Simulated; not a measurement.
Start from this file.

```xyz
2
Lattice="3.7500 0.0000 0.0000 0.0000 3.7500 0.0000 0.0000 0.0000 3.7500" Properties=species:S:1:pos:R:3 pbc="T T T"
La    1.8750    1.8750    1.8750
Zn    0.0000    0.0000    0.0000
```

Work out the structure from the coordinates.

Answer. Chemical formula LaZn. The symmetry is that of Pm-3m (No. 221), on a primitive cubic lattice. The structure is of the kind named caesium chloride (CsCl, B2) type. With Z = 1, the cell contains 1 La, 1 Zn. La bonds to eight Zn in a cubic arrangement at 3.25 Å. The neighbours of Zn are eight La in a cubic arrangement at 3.25 Å. The bonds build a three-dimensional framework.

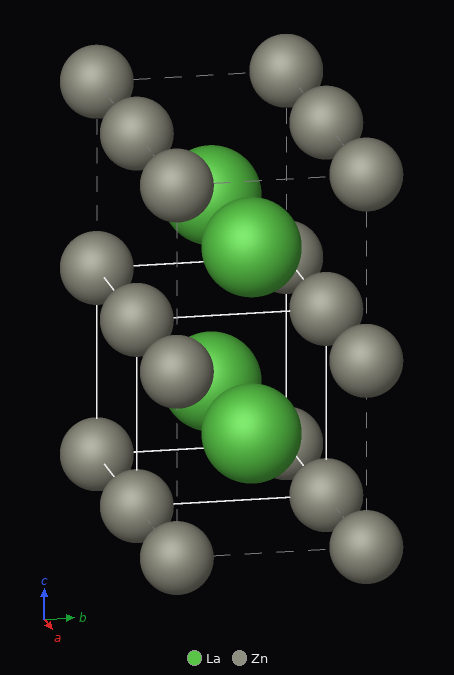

The figure gives a spheres-only picture of the atoms, viewed slightly off an axis. A block of 2×1×2 cells is shown, with one conventional unit cell in solid outline. Colours: lanthanum green, zinc grey.

Its origin is a structure as deposited in the Crystallography Open Database. Earlier steps of the study may have refined or changed the cell and positions. It went into a calculation with the program.

The run behind this (2 atoms in its input) took 17 s (wall time) on one thread (processor not recorded). The program was a development build.
